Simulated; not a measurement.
**Energy of Ni$_{3}$Ge along a shift of atoms along one path**

System: Ni$_{3}$Ge (P4mm, 8 atoms in the cell).
Method: DFT PBEsol, scalar-relativistic, plane waves, PAW, no spin polarisation.

The 7 runs differ only in the geometry, by a shift of atoms along one path in a fixed cell. The shift s is measured from run 4: Ni6 moves along the Cartesian direction (0.00, 0.00, −1.00), and Ni1, Ni2, Ni3, Ni4, Ni5, Ge7 and Ge8 with it in fixed proportion. The structure derives from a Materials Project entry.

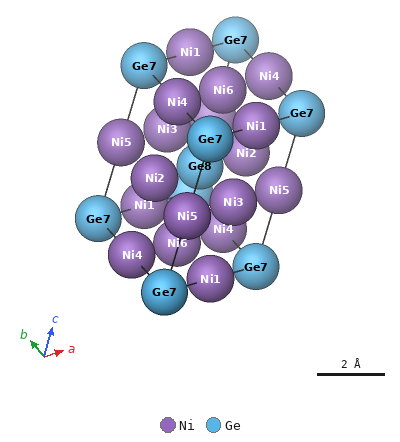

Figure 1. The structure of run 4 (spheres-only view of the cell of the calculation, seen at an oblique angle; atoms are numbered from 1 in the order of the input). An atom can appear more than once, as a periodic image.

### Input of run 4
```yaml
crystal:
  lattice:
    - [-3.5249142746, 0.0, -3.5249142746]
    - [0.0, -3.5249142746, -3.5249142746]
    - [-3.5249142746, -3.5249142746, 0.0]
  atoms:
    - { symbol: Ni, position: [0.4921919742, -0.0078080258, 0.0078080258] }
    - { symbol: Ni, position: [-0.0078080258, 0.4921919742, 0.5078080258] }
    - { symbol: Ni, position: [0.4921919742, -0.0078080258, 0.5078080258] }
    - { symbol: Ni, position: [-0.0078080258, 0.4921919742, 0.0078080258] }
    - { symbol: Ni, position: [0.0106385566, 0.0106385566, 0.4893614434] }
    - { symbol: Ni, position: [0.5106385566, 0.5106385566, -0.0106385566] }
    - { symbol: Ge, position: [0.004022389, 0.004022389, -0.004022389] }
    - { symbol: Ge, position: [0.504022389, 0.504022389, 0.495977611] }
basis:
  ecutwfc: 420
kpoints:
  mp_grid: { grid: [12, 12, 12] }
hamiltonian:
  xc: pbesol
scf:
  occupations: { method: gaussian, width: 0.15 }
output:
  forces: true
  stress: true
  eigenvalues: true
```

Command:
```bash
dft run input.yaml --threads 2 --pin off --max-ram 5120MiB --backend cpu --events-out ev --progress --plain --runs-dir out
```

Lattice vectors (Å) and fractional positions of run 4:
```
  -3.524914    0.000000   -3.524914
   0.000000   -3.524914   -3.524914
  -3.524914   -3.524914    0.000000
Ni  0.492192 -0.007808  0.007808
Ni -0.007808  0.492192  0.507808
Ni  0.492192 -0.007808  0.507808
Ni -0.007808  0.492192  0.007808
Ni  0.010639  0.010639  0.489361
Ni  0.510639  0.510639 -0.010639
Ge  0.004022  0.004022 -0.004022
Ge  0.504022  0.504022  0.495978
```

Run 3 differs from it as follows:
```diff
-    - { symbol: Ni, position: [0.4921919742, -0.0078080258, 0.0078080258] }
-    - { symbol: Ni, position: [-0.0078080258, 0.4921919742, 0.5078080258] }
-    - { symbol: Ni, position: [0.4921919742, -0.0078080258, 0.5078080258] }
-    - { symbol: Ni, position: [-0.0078080258, 0.4921919742, 0.0078080258] }
-    - { symbol: Ni, position: [0.0106385566, 0.0106385566, 0.4893614434] }
-    - { symbol: Ni, position: [0.5106385566, 0.5106385566, -0.0106385566] }
-    - { symbol: Ge, position: [0.004022389, 0.004022389, -0.004022389] }
-    - { symbol: Ge, position: [0.504022389, 0.504022389, 0.495977611] }
+    - { symbol: Ni, position: [0.4947946494, -0.0052053506, 0.0052053506] }
+    - { symbol: Ni, position: [-0.0052053506, 0.4947946494, 0.5052053506] }
+    - { symbol: Ni, position: [0.4947946494, -0.0052053506, 0.5052053506] }
+    - { symbol: Ni, position: [-0.0052053506, 0.4947946494, 0.0052053506] }
+    - { symbol: Ni, position: [0.0070923711, 0.0070923711, 0.4929076289] }
+    - { symbol: Ni, position: [0.5070923711, 0.5070923711, -0.0070923711] }
+    - { symbol: Ge, position: [0.0026815926, 0.0026815926, -0.0026815926] }
+    - { symbol: Ge, position: [0.5026815926, 0.5026815926, 0.4973184074] }
```

### Results, with one run withheld

```tsv
run	shift s of Ni6 (Å)	free energy per atom, from the lowest run given (meV)	pressure (GPa)	force along the path (eV/Å)
1	−0.2750	219.09	11.89	18.105
2	−0.0500	0.00	0.21	−2.174
3	−0.0250	?	?	?
4	0.0000	27.27	1.69	−6.571
5	0.0500	82.40	4.66	−11.095
6	0.0750	120.68	6.70	−13.406
7	0.1000	166.21	9.11	−15.740
```

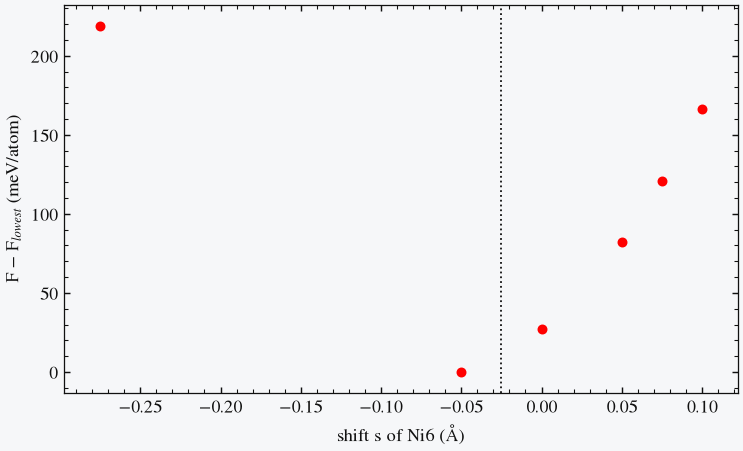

Figure 2. Free energy per atom of the runs given; the dotted line marks run 3.

Fit the runs given and predict run 3.

A cubic polynomial in the coordinate, fitted to the 6 runs given, misses them by at most 0.10 meV per atom. With x = s + 0.0167, it reads F = 14.991 + 635.33 x + 5613.3 x² + 366.22 x³ (meV per atom). At run 3 it gives 10.10 meV per atom, and the run itself gives 10.20. The slope of the fit gives a force −dF/ds of −4.338 eV/Å along the path (summed over the atoms that move), and the printed forces give −4.360 eV/Å. The fit has its minimum at s = −0.0736 Å.

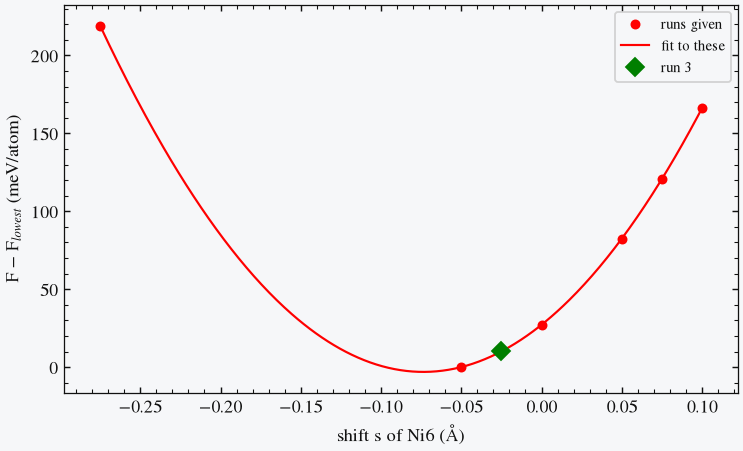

Figure 3. The fit and the withheld run.

### Output, shortened to warnings, some set-up lines, iterations and results (run 3)
```
Basis set: ecut = 420 eV, 1687 PW (Γ), exchange–correlation on 72×72×72 points (8 copies of the dense FFT grid, shifted against one another)
Symmetry: 16 space group operations
k-points: 163 of 1728 (time reversal used)
Initial density: superposition of atomic densities (neutral atoms: chi_scale 0, normalization atom), corrected by the library's trained network
[...]
SCF iter   1: F=—  HF=-43339.527174 eV  |F-HF|=—  |Δ(HF+E_count)|=         —  Δρ=2.02e-2  dr2=1.86e-1  ethr=1.77e-3  ⟨swp⟩=5.0  Hψ=40249  notcnv=0  defer=350
SCF iter   2: F=—  HF=-43339.493076 eV  |F-HF|=—  |Δ(HF+E_count)|=   3.41e-2  Δρ=4.94e-3  dr2=1.21e-2  ethr=1.37e-4  ⟨swp⟩=2.3  Hψ=23937  notcnv=0  defer=854
SCF iter   3: F=—  HF=-43339.490625 eV  |F-HF|=—  |Δ(HF+E_count)|=   2.45e-3  Δρ=1.45e-3  dr2=1.34e-3  ethr=8.87e-6  ⟨swp⟩=2.0  Hψ=17257  notcnv=0  defer=854
SCF iter   4: F=—  HF=-43339.490189 eV  |F-HF|=—  |Δ(HF+E_count)|=   4.36e-4  Δρ=3.38e-4  dr2=1.14e-4  ethr=9.88e-7  ⟨swp⟩=2.0  Hψ=19263  notcnv=0  defer=854
SCF iter   5: F=—  HF=-43339.490177 eV  |F-HF|=—  |Δ(HF+E_count)|=   1.29e-5  Δρ=2.64e-4  dr2=8.43e-5  ethr=8.41e-8  ⟨swp⟩=2.0  Hψ=16128  notcnv=0  defer=854
SCF iter   6: F=—  HF=-43339.490115 eV  |F-HF|=—  |Δ(HF+E_count)|=   6.16e-5  Δρ=6.00e-5  dr2=4.98e-6  ethr=6.20e-8  ⟨swp⟩=2.2  Hψ=17596  notcnv=0  defer=854
SCF iter   7: F=—  HF=-43339.490115 eV  |F-HF|=—  |Δ(HF+E_count)|=   1.81e-7  Δρ=1.32e-5  dr2=1.81e-7  ethr=3.66e-9  ⟨swp⟩=2.0  Hψ=17609  notcnv=0  defer=854
SCF iter   8: F=-43339.490115 eV  HF=-43339.490115 eV  |F-HF|=1.74e-9  |Δ(HF+E_count)|=   6.74e-8  Δρ=3.80e-6  dr2=7.34e-9  ethr=7.35e-11  ⟨swp⟩=8.3  Hψ=60188  notcnv=0
SCF 1 converged in 8 iterations: F = -43339.490115 eV  dr2 = 7.34e-9
SCF converged after 8 iterations
Free energy (F): -43339.490115 eV
Harris-Foulkes:  -43339.490115 eV  (|F-HF|=1.74e-9)
Internal energy: -43339.446344 eV  (E = F + TS)
E sigma→0 (E₀):  -43339.468229 eV
Entropy (-TS):   -0.043770 eV (-5.471 meV/atom)
Fermi energy:    18.680907 eV
--- Per-component energies (eV) ---
  E_band       = -1665.273708
  E_kinetic    = 1939.220775
  E_local      = -24320.418307  (includes V_loc(G=0)·N_el)
  E_nonlocal   = 4674.061268
  E_hartree    = 10315.066803
  E_xc         = -663.594861
  E_vxc        = -794.647495  (∫ρ·V_xc dr)
  E_paw        = -13542.440253  (= ΣΔE_a)
  E_vpaw       = -3793.620870  (= ΣTr[D̂ρ^β])
  E_aug_tail   = 0.004169  (compensation charges beyond the density's cutoff)
  E_ewald      = -21744.365544
  E_core_change = 3.019606  (= ΣΔE_core)
  E_smearing   = -0.043770  (= −TS)
  E_closure    = -0.000000  (closes the sum)
  Σ components = -43339.490115   (vs F -43339.490115, Δ=0.00e0)
--- Forces (eV/Å), atoms counted from 1 ---
  atom   1  Ni    -0.00000000    -0.00000000    -0.70971741
  atom   2  Ni    -0.00000000     0.00000000    -0.70971741
  atom   3  Ni     0.00000000    -0.00000000    -0.70971741
  atom   4  Ni     0.00000000    -0.00000000    -0.70971741
  atom   5  Ni     0.00000000     0.00000000     0.96724943
  atom   6  Ni     0.00000000     0.00000000     0.96724943
  atom   7  Ge    -0.00000000     0.00000000     0.45217965
  atom   8  Ge    -0.00000000    -0.00000000     0.45217965
  max |Σ_I F_I| component: 1.15e-5 eV/Å
--- Stress (GPa, compression-positive) ---
        0.757939       0.000000       0.000000
        0.000000       0.757939       0.000000
        0.000000       0.000000       0.780196
  P = ⅓ Tr σ = 0.7654 GPa (7.654 kbar)
```

Notes: The run has no spin polarisation, so a magnetic state may lie lower.

Run times: 7 timed runs behind this (PBEsol single point; inputs of 8 atoms) took 22 to 24 s of wall time each (median 23 s), on 2 threads of AMD EPYC 9R45 (Zen 5). The hosts were shared, and the program was a development build.
